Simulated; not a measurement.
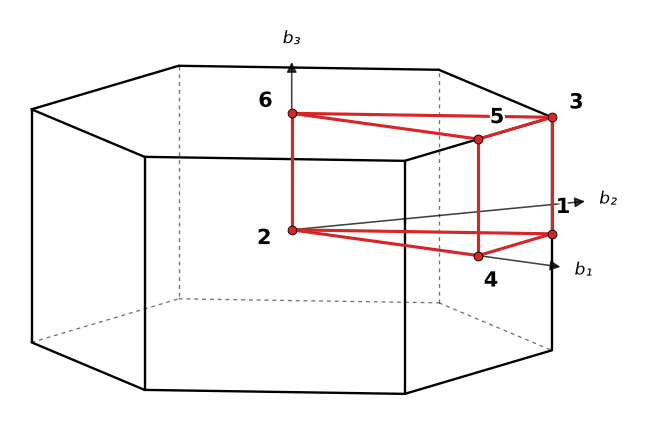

Crystal: ZnSe, the end point of a relaxation at fixed volume with DFT PBE, scalar-relativistic, plane waves, PAW. The first Brillouin zone of a primitive hexagonal lattice (hP; extended symbol hP2) is drawn with its special points numbered. All values are computed from the atomic coordinates in the standard setting (tolerance 0.002 Å).

a = 3.963 Å, b = 3.963 Å, c = 6.518 Å, α = 90.00°, β = 90.00°, γ = 120.00°.

Labels and path follow the convention of Hinuma et al. (2017), as computed by seekpath; the arrows show the directions of the reciprocal primitive vectors b₁, b₂, b₃, in which coordinates are given.

Question: Give the label and coordinates of each numbered point.

Answer:
```
no.  label      coordinates
  1      K    (1/3, 1/3, 0)
  2      Γ        (0, 0, 0)
  3      H  (1/3, 1/3, 1/2)
  4      M      (1/2, 0, 0)
  5      L    (1/2, 0, 1/2)
  6      A      (0, 0, 1/2)
```

The PBE fixed-volume relaxation behind this (4 atoms in its input) took 30 s (wall time) on one thread of Intel Xeon Platinum 8259CL (Skylake/Cascade Lake). The host was shared with other jobs. The program was a development build.
